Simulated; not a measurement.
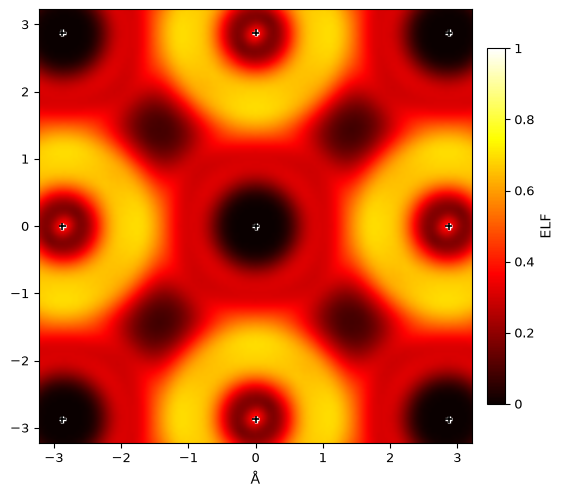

The electron localisation function on a plane through atoms (crosses mark nuclei in the plane).

Method: DFT r2SCAN, scalar-relativistic, plane waves, PAW.

Candidates:
A. MnGa4, a = 5.55 Å, b = 5.55 Å, c = 5.55 Å, α = 90.00°, β = 90.00°, γ = 90.00°. Space group Im-3m; a cell that goes back to a database of computed crystals (as listed there, or changed since), not necessarily the ambient phase; spin-polarised.
B. SnAs, a = 5.75 Å, b = 5.75 Å, c = 5.75 Å, α = 90.00°, β = 90.00°, γ = 90.00°. Space group Fm-3m; computed without spin polarisation.

### Which system is this?

Candidate B: SnAs on the (001) plane of the conventional cell, which holds Sn and As. Sn–As (2.87 Å): the ELF is about 0.55 at the midpoint.

Timing: of two timed runs behind this (r2SCAN cell relaxation), the shorter needed 8.2 s of wall time and the longer 3.6 min, on 1 to 4 threads of Arm Neoverse V1 or Intel Xeon Platinum 8375C (Ice Lake). Shared hosts; development build.
